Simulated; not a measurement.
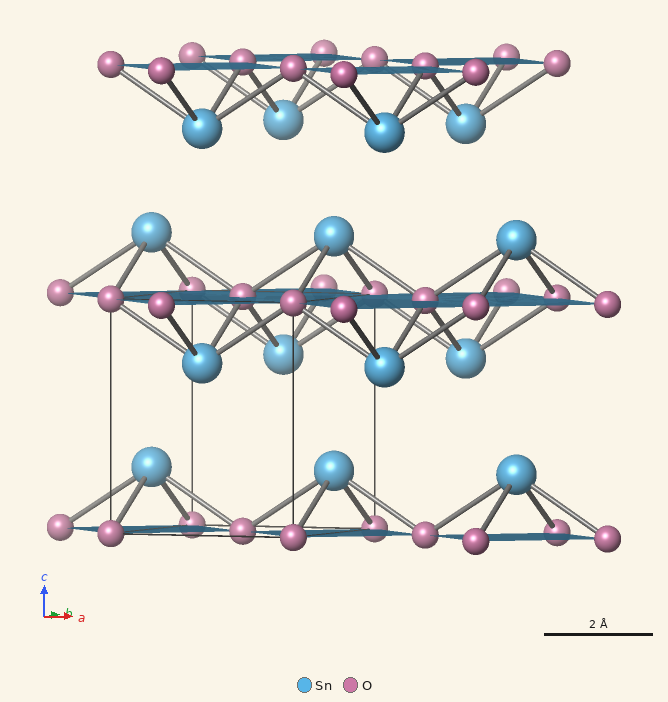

Fig. 1: The input geometry (polyhedral view of the cell of the calculation, repeated 2 × 1 × 2, seen at an oblique angle; polyhedra are completed across the faces of the cell).

**SnO: phonon calculation**

System: SnO (P4/nmm, 4 atoms in the cell).
Method: DFT PBEsol, scalar-relativistic, plane waves, PAW, no spin polarisation.

The structure derives from an entry of the Crystallography Open Database. It belongs to a series of runs on one base structure; here: zone-centre phonons at 7 GPa.

The input
```yaml
crystal:
  lattice:
    - [3.7160295289, 0.0, 0.0]
    - [0.0, 3.7160295289, 0.0]
    - [0.0, 0.0, 4.3690863263]
  atoms:
    - { symbol: Sn, position: [0.0, 0.5, 0.2656936372] }
    - { symbol: Sn, position: [0.5, 0.0, 0.7343063628] }
    - { symbol: O, position: [0.0, 0.0, 0.0] }
    - { symbol: O, position: [0.5, 0.5, 0.0] }
basis:
  ecutwfc: 420
kpoints:
  mp_grid: { grid: [12, 12, 10] }
hamiltonian:
  xc: pbesol
scf:
  occupations: { method: fermi_dirac, width: 0.15 }
output:
  eigenvalues: true
phonons:
  method: dfpt
  eigenvectors: true
```

Run on 1 thread of Intel Xeon (Sapphire Rapids), 32 GiB of memory available, shared host.

Run as:
```bash
dft run input.yaml --threads 1 --pin off --max-ram 3072MiB --backend cpu --events-out ev --progress --plain --runs-dir out
```

The program's output
```
zone centre: on kpoints.mp_grid the ground state, and the responses unless they are solved on pairs of k-points, stand on 294 of the mesh's 1440 k-points, reduced under 4 symmetry operations, with k and −k counted as one. Each operation leaves every solved displacement unchanged or reverses it
Engine: dft, x86_64-unknown-linux-gnu
Pseudopotentials: kind: paw
Pseudopotential: Sn, paw, valence charge 14, recommended cutoff 420 eV (normal), Sn.paw
Pseudopotential: O, paw, valence charge 6, recommended cutoff 420 eV (normal), O.paw
Functional definition: PBEsol
  exchange = pbesol_x
  correlation = pbesol_c
Crystal: 4 atoms, lattice volume = 60.332 Å³
Basis set: ecut = 420 eV, 1191 PW (Γ), exchange–correlation on 60×60×60 points (8 copies of the dense FFT grid, shifted against one another)
Bands: 24, of which v1, the nominal top of the filled ones, is band 20 counted from 1 (19 counted from 0)
Symmetry: 16 space group operations
k-points: 294 of 1440 (irreducible under 4 space group operations, time reversal used)
Non-local potential: Sn, projectors of the file, l = 0: 2, l = 1: 2, l = 2: 2, l = 3: 2
Non-local potential: O, projectors of the file, l = 0: 2, l = 1: 2, l = 2: 1
PAW form: soft (Blöchl's): semilocal exchange-correlation on the pseudo side does not see the compensation charge
PAW frozen core: Sn, regenerated for the run's functional, and the local potential with it (the file was generated under x = pbe(κ = 0.804, μ = 0.2195149727645171), c = pbe(β = 0.06672455060314922))
PAW frozen core: O, regenerated for the run's functional, and the local potential with it (the file was generated under x = pbe(κ = 0.804, μ = 0.2195149727645171), c = pbe(β = 0.06672455060314922))
PAW one-centre angular grid: Sn, 590 points (default); XC on 64 Gauss nodes
PAW one-centre angular grid: O, 110 points (default); XC on 64 Gauss nodes
Initial density: superposition of atomic densities (neutral atoms: chi_scale 0, normalization atom), corrected by the library's trained network
Initial wavefunctions: pseudopotential atomic-orbital guess
Functional: x = pbesol(κ = 0.804, μ = 0.12345679012345678), c = pbesol(β = 0.046)
SCF iter   1: F=—  HF=-13021.312089 eV  |F-HF|=—  |Δ(HF+E_count)|=         —  Δρ=1.59e-2  dr2=1.22e-1  ethr=1.77e-3  ⟨swp⟩=5.4  Hψ=30883  notcnv=0
preconditioner: auto → Kerker (q_TF=auto, 2.548 Å⁻¹)  [metal: Δε(μ)=0.039 eV  Ē_g=18.393 eV  σ=0.150 eV  W_gap=0.06  n_scr=18 (ndim 8)  ℏωp=30.2 eV  f_vac=0.000  D(μ)=0.39/eV (n_scr^D=0)]
SCF iter   2: F=—  HF=-13021.281750 eV  |F-HF|=—  |Δ(HF+E_count)|=   3.03e-2  Δρ=2.91e-3  dr2=2.75e-3  ethr=3.06e-4  ⟨swp⟩=2.0  Hψ=11840  notcnv=0
SCF iter   3: F=—  HF=-13021.281387 eV  |F-HF|=—  |Δ(HF+E_count)|=   3.63e-4  Δρ=1.53e-3  dr2=9.54e-4  ethr=6.88e-6  ⟨swp⟩=2.8  Hψ=13215  notcnv=0
SCF iter   4: F=—  HF=-13021.281296 eV  |F-HF|=—  |Δ(HF+E_count)|=   9.08e-5  Δρ=3.05e-4  dr2=7.84e-5  ethr=2.38e-6  ⟨swp⟩=2.2  Hψ=12962  notcnv=0
SCF iter   5: F=—  HF=-13021.281302 eV  |F-HF|=—  |Δ(HF+E_count)|=   6.33e-6  Δρ=1.08e-4  dr2=9.23e-6  ethr=1.96e-7  ⟨swp⟩=2.0  Hψ=12952  notcnv=0
SCF iter   6: F=—  HF=-13021.281304 eV  |F-HF|=—  |Δ(HF+E_count)|=   1.86e-6  Δρ=2.76e-5  dr2=5.26e-7  ethr=2.31e-8  ⟨swp⟩=2.5  Hψ=9833  notcnv=0
SCF iter   7: F=—  HF=-13021.281305 eV  |F-HF|=—  |Δ(HF+E_count)|=   3.50e-7  Δρ=5.28e-6  dr2=2.00e-8  ethr=1.32e-9  ⟨swp⟩=2.0  Hψ=9356  notcnv=0
SCF iter   8: F=—  HF=-13021.281305 eV  |F-HF|=—  |Δ(HF+E_count)|=   2.19e-9  Δρ=1.54e-6  dr2=3.39e-9  ethr=5.00e-11  ⟨swp⟩=2.0  Hψ=12795  notcnv=0
SCF iter   9: F=—  HF=-13021.281305 eV  |F-HF|=—  |Δ(HF+E_count)|=  8.62e-10  Δρ=7.61e-7  dr2=4.84e-10  ethr=8.48e-12  ⟨swp⟩=2.1  Hψ=12455  notcnv=0
SCF iter  10: F=—  HF=-13021.281305 eV  |F-HF|=—  |Δ(HF+E_count)|=  1.86e-10  Δρ=3.37e-7  dr2=6.71e-11  ethr=1.21e-12  ⟨swp⟩=2.0  Hψ=12820  notcnv=0
SCF iter  11: F=—  HF=-13021.281305 eV  |F-HF|=—  |Δ(HF+E_count)|=  5.46e-12  Δρ=1.19e-7  dr2=1.27e-11  ethr=1.00e-12  ⟨swp⟩=6.6  Hψ=33588  notcnv=0
SCF iter  12: F=-13021.281305 eV  HF=-13021.281305 eV  |F-HF|=1.82e-12  |Δ(HF+E_count)|=  1.82e-12  Δρ=2.26e-8  dr2=3.03e-13  ethr=1.00e-12  ⟨swp⟩=6.1  Hψ=30435  notcnv=0
SCF 1 converged in 12 iterations: F = -13021.281305 eV  dr2 = 3.03e-13
  greatest PAW one-centre occupation: 0.994 electrons in one spin orbital (limit 2), on the Sn atom at site 1 (counted from 0), in its partial waves of l = 2
```

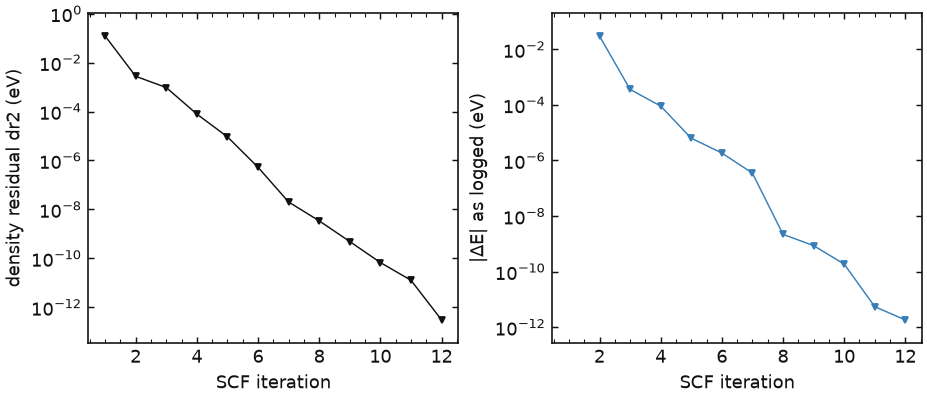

Fig. 2: Convergence of the self-consistent field: density residual dr2 and size of the energy change against the SCF iteration. The residual falls at every step.

```
DFPT response loops at Γ: preconditioner auto → Kerker (q_TF=auto, 2.548 Å⁻¹) (partly filled bands, converged f_vac=0.000); β = 1.00, the filter's whole step (`scf.mixing.beta` (0.50) is not read by the response loops under this deck's `scf.mixing.preconditioner`; to damp them name `kerker` or `kerker_dos`, under which they read `scf.mixing.beta`, and type it under 1.00, their step now; both keys bind the ground state too); Broyden in place of MSR1
SCF converged after 12 iterations
Free energy (F): -13021.281305 eV
Harris-Foulkes:  -13021.281305 eV  (|F-HF|=1.82e-12)
Internal energy: -13021.253917 eV  (E = F + TS)
E sigma→0 (E₀):  -13021.267611 eV
Entropy (-TS):   -0.027388 eV (-6.847 meV/atom)
Fermi energy:    12.199412 eV
--- Per-component energies (eV) ---
  E_band       = -106.599235
  E_kinetic    = 728.702719
  E_local      = -2196.531559  (includes V_loc(G=0)·N_el)
  E_nonlocal   = 37.137552
  E_hartree    = 1245.802746
  E_xc         = -905.684000
  E_vxc        = -382.957162  (∫ρ·V_xc dr)
  E_paw        = -8437.548652  (= ΣΔE_a)
  E_vpaw       = -784.561156  (= ΣTr[D̂ρ^β])
  E_aug_tail   = 0.004862  (compensation charges beyond the density's cutoff)
  E_ewald      = -3493.777841
  E_core_change = 0.640255  (= ΣΔE_core)
  E_smearing   = -0.027388  (= −TS)
  E_closure    = 0.000000  (closes the sum)
  Σ components = -13021.281305   (vs F -13021.281305, Δ=0.00e0)
--- Band table (eV; the first three rows and the last of 294) ---
  k-point 0: bands = ["-10.0688", "-9.5573", "-9.5573", "-9.5096", "-9.4940", "-9.4861", "-9.3818", "-9.3715", "-9.3548", "-9.3548", "-8.6159", "-5.4748", "4.3541", "4.4590", "5.3724", "5.3724", "8.4040", "8.8203", "8.8203", "12.3020", "15.0444", "16.3089", "16.3089", "18.0086"]
  k-point 1: bands = ["-10.0633", "-9.5530", "-9.5530", "-9.5152", "-9.4919", "-9.4835", "-9.3836", "-9.3741", "-9.3603", "-9.3603", "-8.6055", "-5.4751", "3.5160", "5.3972", "5.3972", "5.4164", "8.3891", "8.8197", "8.8197", "12.2965", "14.7893", "15.9742", "15.9742", "17.8152"]
  k-point 2: bands = ["-10.0483", "-9.5403", "-9.5403", "-9.5303", "-9.4858", "-9.4761", "-9.3891", "-9.3816", "-9.3761", "-9.3761", "-8.5779", "-5.4760", "2.7794", "5.4639", "5.4639", "6.5103", "8.3509", "8.8165", "8.8165", "12.2112", "14.2712", "15.3486", "15.3486", "17.1575"]
  k-point 293: bands = ["-9.9825", "-9.9825", "-9.4806", "-9.4806", "-9.4610", "-9.4610", "-9.4389", "-9.4389", "-9.3701", "-9.3701", "-6.4202", "-6.4202", "2.7262", "2.7262", "5.7552", "5.7552", "8.7666", "8.7666", "9.5146", "9.5146", "14.2108", "14.2108", "17.3377", "17.3377"]
--- Phonons (Γ-DFPT): 4 representative perturbations + reference, on 294 of 1440 k-points (Σ response iterations 12) ---
  k mesh reduced under 4 symmetry operations, with k and −k counted as one. Each operation leaves every solved displacement unchanged or reverses it
  ASR residual: 1.278e-4 → 0.000e0 eV/Å²; symmetrization residual: 2.612e-6 eV/Å²
  ASR residual per site (eV/Å²): 6.12e-6 6.12e-6 1.28e-4 1.28e-4
  Γ frequencies (cm⁻¹): 0.00 0.00 0.00 129.13 129.13 221.25 302.99 302.99 366.81 375.20 507.72 507.72
  non-analytic LO–TO correction: not included (Born effective charges unavailable; polar crystals: no LO–TO splitting at Γ)
```

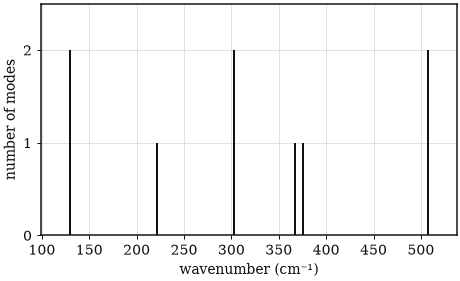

Fig. 3: Optical phonons at the zone centre (no LO–TO term); neighbouring modes closer than 3 cm⁻¹ are counted in one stick. 9 modes from 129 to 508 cm⁻¹, none imaginary.

Summary

| quantity | value |
| --- | --- |
| outcome | converged |
| space group (tolerance 0.01 Å) | P4/nmm (129) |
| electrons treated | 40 |
| free energy | −13021.2813 eV |
| Fermi energy | 12.199 eV |
| gap on the k-point mesh | none (metallic) |
| wall time | 2.2 min |
| peak memory | 1.7 GiB |

Remarks

Results are sensitive to the k-point mesh.
